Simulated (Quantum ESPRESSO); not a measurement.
**Electronic-structure run, with input and output: SiC (part 2 of 2)**

SiC (8 atoms in the cell); Kohn-Sham DFT of a periodic cell, optB86b-vdW, PseudoDojo 0.4.1 SR PBE standard, no spin polarisation (Quantum ESPRESSO 7.5); cutoff 1115.67 eV, 10×10×3 k-mesh, fermi-dirac of 0.05 eV. The structure derives from a Materials Project entry.

Geometry of the input (Å; fractional positions):
```
3.0757  0.0000  0.0000
-1.5378  2.6636  0.0000
0.0000  0.0000  10.0706
Si 0.0000  0.0000  0.1879
Si 0.0000  0.0000  0.6879
Si 0.3333  0.6667  0.4378
Si 0.6667  0.3333  0.9378
C  0.0000  0.0000  0.0005
C  0.0000  0.0000  0.5005
C  0.3333  0.6667  0.2498
C  0.6667  0.3333  0.7498
```

## The program's output, continued
```
     total energy              =     -81.88555177 Ry
     estimated scf accuracy    <       1.78222680 Ry

     iteration #  2     ecut=    82.00 Ry     beta= 0.50
     Davidson diagonalization with overlap
     ethr =  5.57E-03,  avg # of iterations =  2.0

     total energy              =     -82.31784810 Ry
     estimated scf accuracy    <       0.07489219 Ry

     iteration #  3     ecut=    82.00 Ry     beta= 0.50
     Davidson diagonalization with overlap
     ethr =  2.34E-04,  avg # of iterations =  6.7

     total energy              =     -82.32148360 Ry
     estimated scf accuracy    <       0.01524597 Ry

     iteration #  4     ecut=    82.00 Ry     beta= 0.50
     Davidson diagonalization with overlap
     ethr =  4.76E-05,  avg # of iterations =  4.9

     total energy              =     -82.32329053 Ry
     estimated scf accuracy    <       0.00575784 Ry

     iteration #  5     ecut=    82.00 Ry     beta= 0.50
     Davidson diagonalization with overlap
     ethr =  1.80E-05,  avg # of iterations =  3.0

     total energy              =     -82.32380758 Ry
     estimated scf accuracy    <       0.00023665 Ry

     iteration #  6     ecut=    82.00 Ry     beta= 0.50
     Davidson diagonalization with overlap
     c_bands:  1 eigenvalues not converged
     c_bands:  1 eigenvalues not converged
     ethr =  7.40E-07,  avg # of iterations =  9.1

     total energy              =     -82.32390566 Ry
     estimated scf accuracy    <       0.00034993 Ry

     iteration #  7     ecut=    82.00 Ry     beta= 0.50
     Davidson diagonalization with overlap
     ethr =  7.40E-07,  avg # of iterations =  2.4

     total energy              =     -82.32397736 Ry
     estimated scf accuracy    <       0.00000020 Ry

     iteration #  8     ecut=    82.00 Ry     beta= 0.50
     Davidson diagonalization with overlap
     ethr =  6.11E-10,  avg # of iterations =  6.9

     total energy              =     -82.32397823 Ry
     estimated scf accuracy    <       0.00000143 Ry

     iteration #  9     ecut=    82.00 Ry     beta= 0.50
     Davidson diagonalization with overlap
     ethr =  6.11E-10,  avg # of iterations =  3.0

     total energy              =     -82.32397853 Ry
     estimated scf accuracy    <          4.8E-09 Ry

     iteration # 10     ecut=    82.00 Ry     beta= 0.50
     Davidson diagonalization with overlap
     ethr =  1.49E-11,  avg # of iterations =  4.8

     total energy              =     -82.32397853 Ry
     estimated scf accuracy    <          5.7E-09 Ry

     iteration # 11     ecut=    82.00 Ry     beta= 0.50
     Davidson diagonalization with overlap
     ethr =  1.49E-11,  avg # of iterations =  2.0

     End of self-consistent calculation

          k = 0.0000 0.0000 0.0000 (  6985 PWs)   bands (ev):

    -5.9068  -4.7284  -4.6919  -2.3360   0.9723   5.2075   5.2487   8.4026
     8.4026   8.8632   8.8632   9.0041   9.0041   9.5336   9.5860   9.5860
    14.7417  15.3242  15.9356  15.9611  16.6163  16.6163  16.6384  17.0414

          k = 0.0000 0.0000 0.1018 (  7033 PWs)   bands (ev):

    -5.7709  -5.3673  -3.8388  -2.8797   1.7358   3.3395   7.1560   8.4675
     8.4675   8.6505   8.6505   8.8049   9.2461   9.2461   9.4897   9.4897
    14.8374  15.0964  16.2468  16.3403  16.6813  16.6813  16.6855  16.6857

          k = 0.0000 0.1155 0.0000 (  7019 PWs)   bands (ev):

    -5.7330  -4.5605  -4.5232  -2.1897   1.1318   5.2568   5.3013   7.4685
     8.0836   8.1117   8.2582   8.6688   8.7627   8.9534   9.4176   9.5090
    15.0693  15.6558  15.7518  16.2266  16.4953  16.6599  16.8554  17.0480

          k = 0.0000 0.1155 0.1018 (  7022 PWs)   bands (ev):

    -5.5977  -5.1957  -3.6759  -2.7255   1.8805   3.4514   7.0682   7.5749
     7.7831   8.1612   8.3823   8.5121   8.6556   9.0881   9.1048   9.3896
    15.1424  15.3690  15.9500  16.1814  16.5989  16.8581  16.9610  17.0945

          k = 0.0000 0.2309 0.0000 (  6997 PWs)   bands (ev):

    -5.2181  -4.0657  -4.0255  -1.7714   1.5880   5.0220   5.1654   5.7402
     6.7530   6.8811   7.4542   7.5756   8.1892   8.2387   9.0470   9.2271
    13.9957  14.6431  15.0963  16.2583  16.7005  17.1834  17.3394  17.5629

          k = 0.0000 0.2309 0.1018 (  7003 PWs)   bands (ev):

    -5.0846  -4.6885  -3.1985  -2.2792   2.2748   3.6805   5.6383   6.0615
     6.4262   7.1916   7.5463   7.8115   7.9326   8.6765   8.7916   9.0683
    14.0665  14.3010  15.3994  15.9504  16.5806  16.9900  17.5579  17.8878

          k = 0.0000 0.3464 0.0000 (  6982 PWs)   bands (ev):

    -4.3870  -3.2819  -3.2345  -1.1806   2.1729   3.4457   3.9123   4.2766
     5.6207   6.4915   6.8654   6.8869   7.6821   7.7152   8.4267   8.8562
    12.9156  13.2642  14.3641  15.3371  15.8434  16.9319  17.2429  17.5018

          k = 0.0000 0.3464 0.1018 (  6969 PWs)   bands (ev):

    -4.2577  -3.8751  -2.4575  -1.6181   2.5686   3.1888   3.9792   4.8233
     4.9590   5.7770   6.9654   7.2551   7.7599   8.2181   8.3756   8.6695
    13.0007  13.1860  14.5512  15.1437  15.7014  16.5131  17.4942  17.6089

          k = 0.0000 0.4619 0.0000 (  6974 PWs)   bands (ev):

    -3.3172  -2.3505  -2.2758  -0.8127   1.7212   2.1097   2.5516   3.9425
     4.0940   6.2045   6.4716   7.1844   7.3258   7.3542   8.0034   8.5705
    12.1842  12.2780  13.9303  14.8548  14.9405  15.9266  16.9477  17.3831

          k = 0.0000 0.4619 0.1018 (  6967 PWs)   bands (ev):

    -3.1991  -2.8541  -1.6574  -1.0641   1.6928   1.9690   2.7979   3.5759
     4.6866   5.8523   6.5754   6.8765   7.2584   7.8843   7.8875   8.3692
    12.3426  12.4661  13.8784  14.5315  15.2220  16.0631  17.0325  17.3764

          k = 0.0000-0.5774 0.0000 (  6966 PWs)   bands (ev):

    -2.4828  -1.9474  -1.6980  -0.9660   1.0456   1.3467   2.5649   2.9804
     4.6889   5.4998   6.3348   7.1998   7.2272   7.3676   8.0123   8.4659
    11.8483  11.9838  13.8593  14.3829  14.9410  15.3983  16.8238  17.2174

          k = 0.0000-0.5774 0.1018 (  6950 PWs)   bands (ev):

    -2.3986  -2.1715  -1.4491  -1.1283   1.2876   1.5685   2.1888   2.5347
     5.3179   5.8928   6.4396   6.7442   6.9920   7.5011   7.7694   8.2601
    12.1653  12.1945  13.6329  14.2574  15.3366  15.6549  17.1619  17.2320

          k = 0.1000 0.1732 0.0000 (  7009 PWs)   bands (ev):

    -5.3885  -4.2289  -4.1898  -1.9068   1.4409   5.2282   5.2896   6.3225
     7.0267   7.3298   7.5220   7.8282   8.0803   8.6139   9.0686   9.2338
    15.0101  15.3876  15.6175  15.9542  16.6158  16.7257  16.7738  17.4676

          k = 0.1000 0.1732 0.1018 (  7009 PWs)   bands (ev):

    -5.2544  -4.8562  -3.3554  -2.4247   2.1528   3.6321   6.4230   6.5266
     6.7673   7.2341   7.6231   8.1538   8.2221   8.4684   8.9414   9.0368
    15.0644  15.2556  15.5882  15.6733  16.5087  16.6741  17.4228  17.4437

          k = 0.1000 0.2887 0.0000 (  6991 PWs)   bands (ev):

    -4.7141  -3.5868  -3.5430  -1.3928   1.9939   4.3091   4.6117   4.8714
     6.0625   6.5252   6.6453   7.1173   7.3160   7.7100   8.5429   8.7812
    14.0897  14.2795  15.1740  15.6442  16.6587  17.1868  17.3274  17.4825

          k = 0.1000 0.2887 0.1018 (  6981 PWs)   bands (ev):

    -4.5828  -4.1940  -2.7421  -1.8641   2.5685   3.6270   4.7670   5.3155
     5.4964   6.0294   6.8821   7.1993   7.6442   8.0184   8.3997   8.7697
    14.1227  14.2406  15.2366  15.6318  16.2497  16.5793  17.5315  17.6560

          k = 0.1000 0.4041 0.0000 (  6974 PWs)   bands (ev):

    -3.7529  -2.7056  -2.6495  -0.8561   2.2516   2.7772   3.1656   3.9092
     4.7041   6.0126   6.3179   6.7746   7.0072   7.3297   8.1199   8.1228
    13.0395  13.3229  14.6978  15.1470  15.7617  16.6592  17.0071  17.6437

          k = 0.1000 0.4041 0.1018 (  6977 PWs)   bands (ev):

    -3.6285  -3.2621  -1.9378  -1.2053   2.2951   2.5731   3.4804   4.2460
     4.5826   5.6948   6.1424   6.4361   7.0894   7.7033   7.9952   8.3392
    13.2066  13.3818  14.6710  15.1387  15.6496  16.3014  16.9680  17.5503

          k = 0.1000 0.5196 0.0000 (  6964 PWs)   bands (ev):

    -2.6678  -1.9112  -1.7790  -0.8601   1.3681   1.6775   2.5094   3.4001
     4.4784   5.5623   5.7632   6.4598   6.7566   7.5793   7.8776   7.8959
    12.3769  12.8477  14.5681  14.8833  15.1289  15.6658  16.8738  17.7584

          k = 0.1000 0.5196 0.1018 (  6975 PWs)   bands (ev):

    -2.5659  -2.2767  -1.3765  -1.0063   1.4518   1.8042   2.3544   2.9584
     5.0984   5.6970   5.8938   6.2648   6.7666   7.3038   7.5747   7.9940
    12.7243  12.9250  14.3519  14.5269  15.6740  16.3374  16.6105  17.0685

          k = 0.2000 0.3464 0.0000 (  6958 PWs)   bands (ev):

    -3.9039  -2.8357  -2.7840  -0.8954   2.4376   3.3538   3.6741   4.0395
     4.8002   5.5172   5.9355   6.8457   6.8543   7.2367   7.3998   8.2214
    13.7522  14.4527  14.6044  16.1720  16.9129  17.2183  17.2863  17.7721

          k = 0.2000 0.3464 0.1018 (  6978 PWs)   bands (ev):

    -3.7778  -3.4058  -2.0481  -1.2764   2.6391   3.0233   4.0250   4.3938
     4.6082   5.5544   5.8698   6.1482   6.6312   7.0667   8.1289   8.3904
    14.1170  14.3784  14.5710  15.7007  16.5415  16.5415  17.4540  17.6795

          k = 0.2000 0.4619 0.0000 (  6981 PWs)   bands (ev):

    -2.8672  -1.9585  -1.8902  -0.6802   2.0945   2.3558   2.7134   3.7167
     4.2719   4.6433   5.1363   5.8184   6.7604   6.8725   7.5752   7.6124
    13.1486  14.0781  14.3374  16.0774  16.1742  16.6921  17.7772  17.8084

          k = 0.2000 0.4619 0.1018 (  6983 PWs)   bands (ev):

    -2.7543  -2.4272  -1.3424  -0.8628   2.0374   2.2351   2.8883   3.4091
     4.7262   4.8250   5.2983   5.8139   6.0557   6.6207   7.7139   7.9368
    13.3727  13.6006  14.8640  15.8678  16.0666  16.6055  17.3572  17.9744

          k = 0.2000 0.5774 0.0000 (  6978 PWs)   bands (ev):

    -2.0440  -1.5870  -1.3910  -0.8980   1.4912   1.7859   2.9555   2.9616
     4.2417   4.5430   5.1942   5.3687   6.3906   6.5799   7.5048   7.7943
    12.9938  13.8400  14.2282  15.6763  16.1461  16.2914  17.7198  18.0512

          k = 0.2000 0.5774 0.1018 (  6971 PWs)   bands (ev):

    -1.9683  -1.7703  -1.2133  -0.9980   1.7296   1.9425   2.5766   2.6525
     4.3369   4.6558   5.2931   5.8167   6.0794   6.6678   7.4511   7.5843
    13.1135  13.2128  15.2008  15.7589  15.8531  16.6464  17.0762  17.8531

          k = 0.3000 0.5196 0.0000 (  6964 PWs)   bands (ev):

    -1.8800  -1.3232  -1.2614  -0.9565   1.8845   2.2694   2.5074   3.2994
     3.5709   3.7629   5.2113   5.3471   5.6065   6.8008   6.9022   7.8700
    13.4132  13.7125  14.7418  15.1423  15.7614  18.0859  18.2461  18.5905

          k = 0.3000 0.5196 0.1018 (  6977 PWs)   bands (ev):

    -1.7972  -1.5748  -1.0729  -0.9768   2.0621   2.3316   2.3632   2.8727
     3.8324   4.0164   4.8130   5.1015   6.0246   6.9447   7.1915   7.5286
    13.0269  13.1786  15.3052  16.0784  16.2438  17.0938  18.2132  18.4347

     the Fermi energy is    10.7242 ev

!    total energy              =     -82.32397853 Ry
     estimated scf accuracy    <          3.7E-12 Ry
     smearing contrib. (-TS)   =      -0.00000000 Ry
     internal energy E=F+TS    =     -82.32397853 Ry

     The total energy is F=E-TS. E is the sum of the following terms:
     one-electron contribution =      22.43585353 Ry
     hartree contribution      =       9.42189967 Ry
     xc contribution           =     -30.42846023 Ry
     ewald contribution        =     -83.75327150 Ry

     convergence has been achieved in  11 iterations

     Forces acting on atoms (cartesian axes, Ry/au):

     atom    1 type  1   force =    -0.00000000   -0.00000000   -0.00038684
     atom    2 type  1   force =     0.00000000    0.00000000   -0.00038684
     atom    3 type  1   force =     0.00000000    0.00000000   -0.00022094
     atom    4 type  1   force =    -0.00000000   -0.00000000   -0.00022094
     atom    5 type  2   force =     0.00000000   -0.00000000    0.00025156
     atom    6 type  2   force =     0.00000000    0.00000000    0.00025156
     atom    7 type  2   force =     0.00000000   -0.00000000    0.00035622
     atom    8 type  2   force =    -0.00000000    0.00000000    0.00035622

     Total force =     0.000882     Total SCF correction =     0.000001

     Computing stress (Cartesian axis) and pressure

          total   stress  (Ry/bohr**3)                   (kbar)     P=       36.60
   0.00024893  -0.00000000   0.00000000           36.62       -0.00        0.00
  -0.00000000   0.00024893   0.00000000           -0.00       36.62        0.00
   0.00000000   0.00000000   0.00024850            0.00        0.00       36.56

=------------------------------------------------------------------------------=
   JOB DONE.
=------------------------------------------------------------------------------=
```

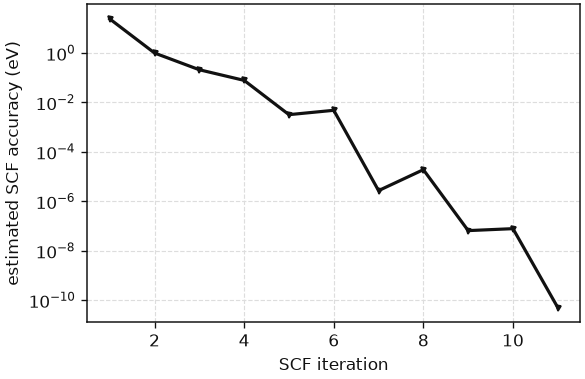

**Figure 1.** Convergence of the self-consistent field: estimated SCF accuracy against the iteration. The field takes 11 iterations in all.

Time and hardware: the optB86b-vdW band structure behind this (8 atoms in its input) took 5.4 min of wall time on one thread of Intel Xeon Platinum 8581C (Emerald Rapids). The host was shared, so the time is rough.
